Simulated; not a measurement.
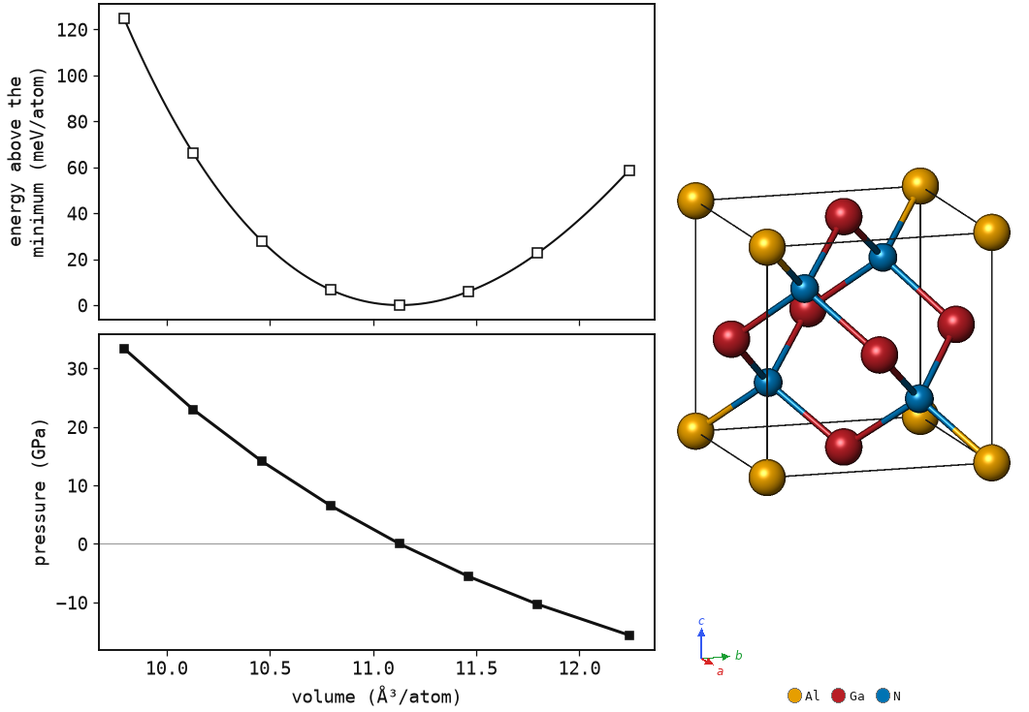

Caption: Energy above the minimum and pressure against volume for AlGa₃N₄, space group P-43m (No. 215). The conventional cell is drawn beside the plot.

A third-order Birch–Murnaghan fit gives V0 = 11.13 Å³/atom, B0 = 200 GPa and B′ = 4.2. The energy above the minimum is 124.7 meV/atom at volume 9.794 Å³/atom and 58.8 meV/atom at 12.242 Å³/atom; the lowest computed point is at volume 11.129 Å³/atom (0.0 meV/atom). The pressure falls from 33.38 GPa at volume 9.794 Å³/atom to −15.60 GPa at 12.242 Å³/atom, and changes sign near 11.13 Å³/atom.

How it was computed, with an electronic-structure code: third-order Birch-Murnaghan fit to density functional energies at scaled volumes of the given relaxed cell, shape and atoms relaxed at each volume (as far as symmetry leaves them free); energies count from the fitted minimum; plane waves with PAW datasets, Γ-centred k mesh. Level: r2SCAN, no spin polarisation.

| setting | value |
| --- | --- |
| wave cutoff | 500 eV |
| k mesh | 6×6×6 |
| occupations | Gaussian |
| smearing width | 0.02 eV |

Starting cell:
```
Al Ga N
1.0
     4.46534    0.00000    0.00000
     0.00000    4.46534    0.00000
     0.00000    0.00000    4.46534
Al Ga N
1 3 4
Direct
  0.00000 0.00000 0.00000
  0.50000 0.50000 0.00000
  0.50000 0.00000 0.50000
  0.00000 0.50000 0.50000
  0.75535 0.75535 0.24465
  0.75535 0.24465 0.75535
  0.24465 0.75535 0.75535
  0.24465 0.24465 0.24465
```

Wall time of the runs with 8 atoms in the input, where recorded: r2SCAN relaxation (7 runs), 24 to 40 s each; r2SCAN cell relaxation, 68 s. They ran on 2 threads of Intel Xeon at 2.5 GHz (Skylake/Cascade Lake). Launch command: `dft run input.yaml --threads 2 --pin off --max-ram 5120MiB --backend cpu --events-out ev --progress --plain --runs-dir out`. This isn't a like-for-like benchmark. The hosts were shared, so the times are rough. The program was a development build.
